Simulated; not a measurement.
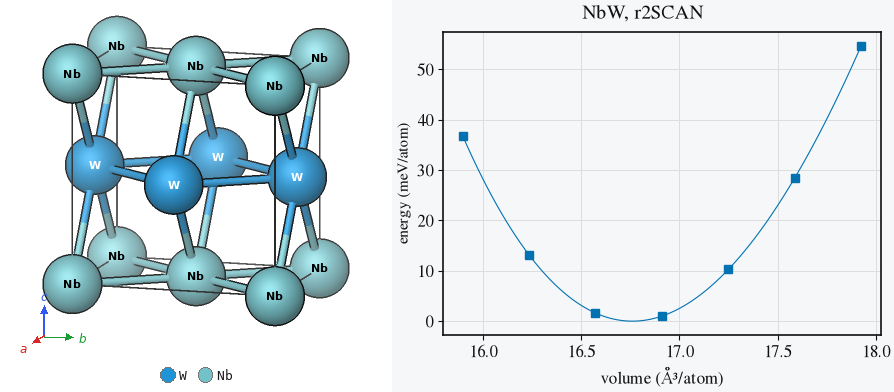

Plotted: energy against volume for NbW, space group Cmmm (No. 65). The conventional cell is drawn beside the plot.

Structure:
```yaml
crystal:
  lattice:
    - [1.61743, -2.27363, 0.00000]
    - [1.61743, 2.27363, 0.00000]
    - [0.00000, 0.00000, 4.59849]
  atoms:
    - { symbol: W, position: [0.50000, 0.50000, 0.50000] }
    - { symbol: Nb, position: [0.00000, 0.00000, 0.00000] }
```

Method: plane-wave DFT, no spin polarisation; energies at scaled volumes of the given cell, shape and fractions fixed, counted from the fit's minimum, third-order Birch-Murnaghan fit. Level: r2SCAN.

k mesh 10×10×6; occupations Fermi–Dirac; smearing width 0.05 eV; potentials built-in PAW; wave cutoff 500 eV; density cutoff 2000 eV.

This calculation gives: equilibrium volume 16.76 Å³/atom and bulk modulus 242 GPa.

Now the level changes from r2SCAN to LDA. The second calculation uses wave cutoff 420.0 eV. Predict the effect.

The equilibrium volume falls from 16.76 to 16.12 Å³/atom (−3.8 %) and the bulk modulus rises from 242 to 262 GPa (+8.3 %).

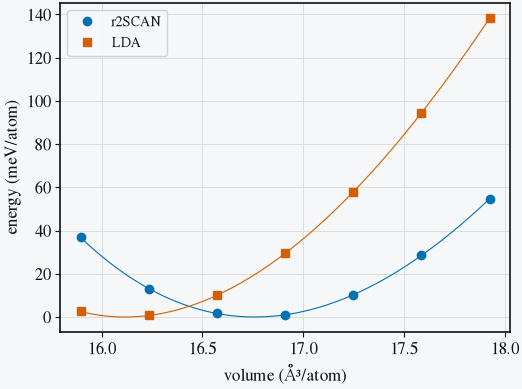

The two results together.

For both, limits of the calculation: the atomic fractions, and in a volume scan the shape, are frozen while scaling, which makes layered, chain and framework solids too stiff.

V0 and the bulk modulus come from third-order Birch–Murnaghan fits.

Wall time of the runs with 2 atoms in the input: LDA single point (7 runs), 2.8 to 4.1 s each; r2SCAN single point (7 runs), 5.8 to 9.1 s each; LDA equation of state, 25 s; r2SCAN equation of state, 52 s. They ran on one thread of Intel Xeon at 2.3 GHz. The times give a sense of scale, and aren't a controlled comparison. The hosts were shared, so the times are rough. The program was a development build.
